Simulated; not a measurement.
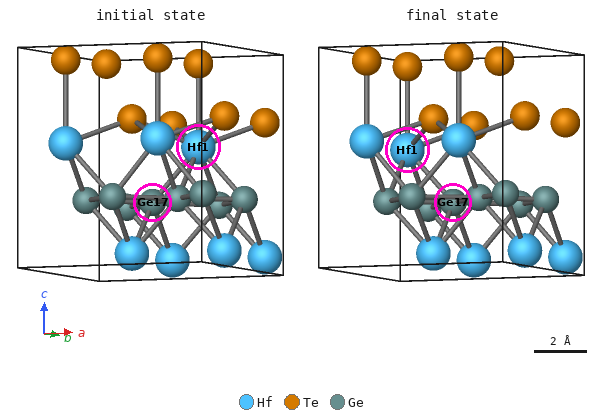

The two relaxed end points of a path for a defect cell of composition Hf$_{7}$Ge$_{8}$Te$_{8}$ with a Hf vacancy (23 atoms in the cell). Style: ball-and-stick. Shown: the simulation cell (origin moved), from a free direction. The atoms that move most are ringed. Bonds to atoms that aren't drawn are left out.

Method: DFT, PAW plane waves, PBE.

Run with plane-wave cutoff 420 eV; k-point mesh 2 × 2 × 2; cold smearing 0.15 eV; 5 movable images; climbing image; force threshold 0.05 eV/Å; iteration limit 40.

Start:
```xyz
23
Lattice="7.8589 0.0000 0.0000 0.0000 7.8589 0.0000 0.0000 0.0000 8.6306" Properties=species:S:1:pos:R:3 pbc="T T T"
Hf    0.0028    1.9593    2.1305
Hf    1.9773    0.0044    6.5200
Te    0.0030    1.9596    5.3937
Te    1.9794    0.0064    3.1601
Ge    0.0030    7.8176    8.6156
Ge    1.9596    1.9596    0.0217
Hf    0.0031    5.8890    2.2081
Hf    1.9770    3.9151    6.5201
Te    0.0032    5.8891    5.3579
Te    1.9793    3.9124    3.1600
Ge    0.0030    3.9603    8.6162
Ge    1.9314    5.8892    8.6158
Hf    5.8880    0.0040    6.5197
Te    3.9327    1.9598    5.4998
Te    5.8856    0.0063    3.1604
Ge    3.9329    7.8457    0.0218
Ge    5.9050    1.9596    0.0216
Hf    3.9324    5.8887    2.1306
Hf    5.8881    3.9152    6.5199
Te    3.9326    5.8889    5.3937
Te    5.8860    3.9128    3.1605
Ge    3.9329    3.9320    0.0217
Ge    5.9330    5.8892    8.6161
```

End:
```xyz
23
Lattice="7.8589 0.0000 0.0000 0.0000 7.8589 0.0000 0.0000 0.0000 8.6306" Properties=species:S:1:pos:R:3 pbc="T T T"
Hf    3.9336    1.9598    2.1308
Hf    1.9593    0.0047    6.5209
Te    0.0041    1.9598    5.4995
Te    1.9576    0.0064    3.1614
Ge    0.0042    7.8468    0.0227
Ge    1.9759    1.9599    0.0227
Hf    0.0042    5.8893    2.1308
Hf    1.9594    3.9150    6.5208
Te    0.0041    5.8892    5.3947
Te    1.9576    3.9132    3.1612
Ge    0.0042    3.9317    0.0227
Ge    2.0045    5.8893    8.6164
Hf    5.9079    0.0046    6.5209
Te    3.9337    1.9598    5.3946
Te    5.9097    0.0065    3.1611
Ge    3.9336    7.8183    8.6164
Ge    5.8910    1.9598    0.0226
Hf    3.9337    5.8893    2.2089
Hf    5.9079    3.9150    6.5210
Te    3.9337    5.8892    5.3588
Te    5.9097    3.9132    3.1611
Ge    3.9336    3.9602    8.6164
Ge    5.8626    5.8893    8.6165
```

Predict the minimum-energy path and its barrier.

Answer. The barrier is about 3.69 eV in both directions, with image 3 at the top; the ends have the same energy. A Hf atom travels furthest, 3.93 Å from end to end, along −a, on a path that bends up to 0.50 Å away from the straight line. At the highest image its nearest neighbour (Ge) is 2.50 Å away, against 2.88 Å at the start, and the surrounding atoms stand up to 0.89 Å off the mean of their end positions. The band converged in 9 iterations. The largest component of the band force went from 11 to 0.034 eV/Å. The climbing image converged on the top of the path. Its curvatures weren't checked.

Energies of the converged images:

| image | path (Å) | E (eV) |
| --- | --- | --- |
| 0 | 0.00 | 0.000 |
| 1 | 0.84 | 0.958 |
| 2 | 1.68 | 3.122 |
| 3 | 2.52 | 3.689 |
| 4 | 3.35 | 3.102 |
| 5 | 4.18 | 0.942 |
| 6 | 5.02 | 0.000 |

The geometry at the top of the path:

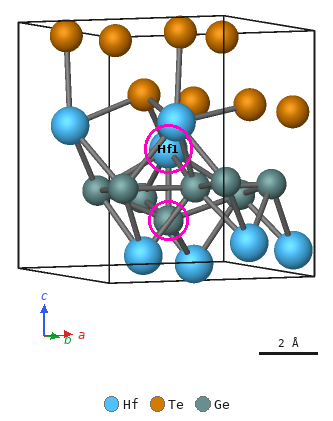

Limits of the set-up: the k-point mesh is coarse for a cell with partly filled bands; the periodic images lie only 7.9 Å apart, so the values are limited by the cell's size.

The run took 54 min on 4 threads of Arm Neoverse N1, on a shared host, peak memory 5.9 GiB.
